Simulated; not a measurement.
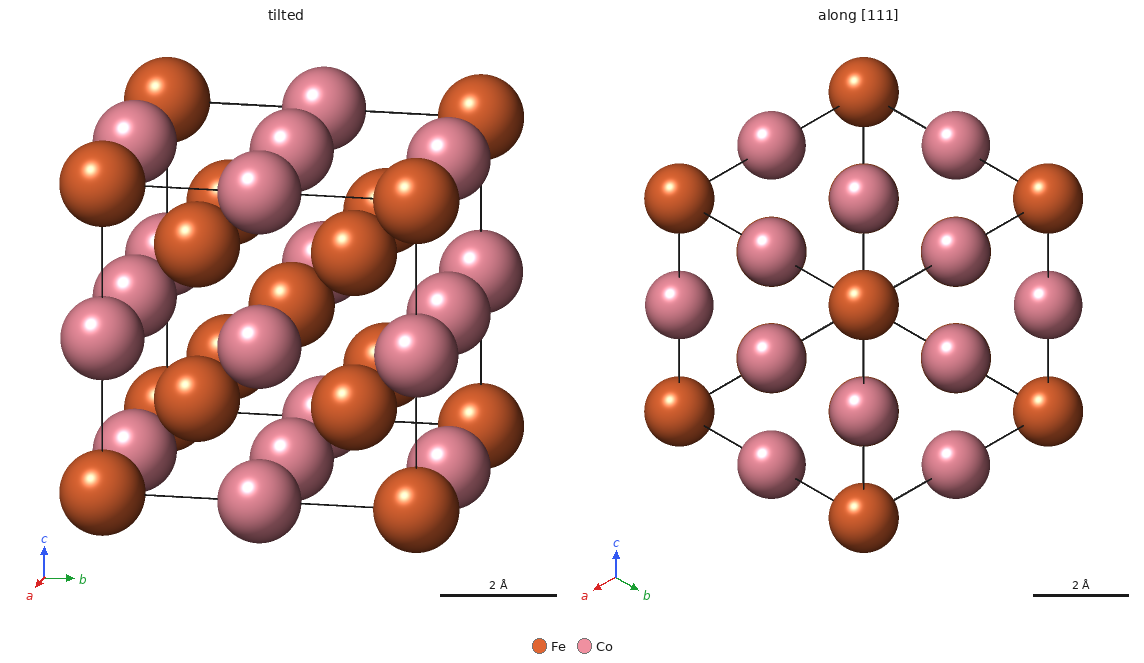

The crystal in a spheres-only representation, seen slightly off an axis and along [111]. The edges of the conventional unit cell are marked. Cell: a = 5.542 Å, b = 5.542 Å, c = 5.542 Å, α = 90.00°, β = 90.00°, γ = 90.00°.

- The formula is Fe₅Co₃.
- The atoms follow space group Im-3m (No. 229); the Bravais lattice is body-centred cubic.
- One cell contains 10 Fe, 6 Co, 16 atoms in all.
- The neighbours of Co are eight Fe in a cubic arrangement at about 2.4 Å. Fe takes two kinds of site: 2a with eight Fe in a cubic arrangement at about 2.4 Å; 8c with six Co and two Fe in a cubic arrangement (about 2.4 Å to Co, 2.4 Å to Fe). Some metal-metal contacts may not be counted.

The structure comes from a structure listed in the Materials Project. Earlier steps of the study may have refined or changed the cell and positions. It was run through an electronic-structure code as a DFT input.

At this level of theory the cell isn't at rest (compressed, at 19 GPa), so its distances can differ from those at equilibrium, the more so the softer the solid.

Timing: the PBE single point behind this (8 atoms in its input) took 13 s of wall time on one thread of Intel Xeon 6975P-C (Granite Rapids), with a peak memory of 0.55 GiB. The host was shared, and the program was a development build.
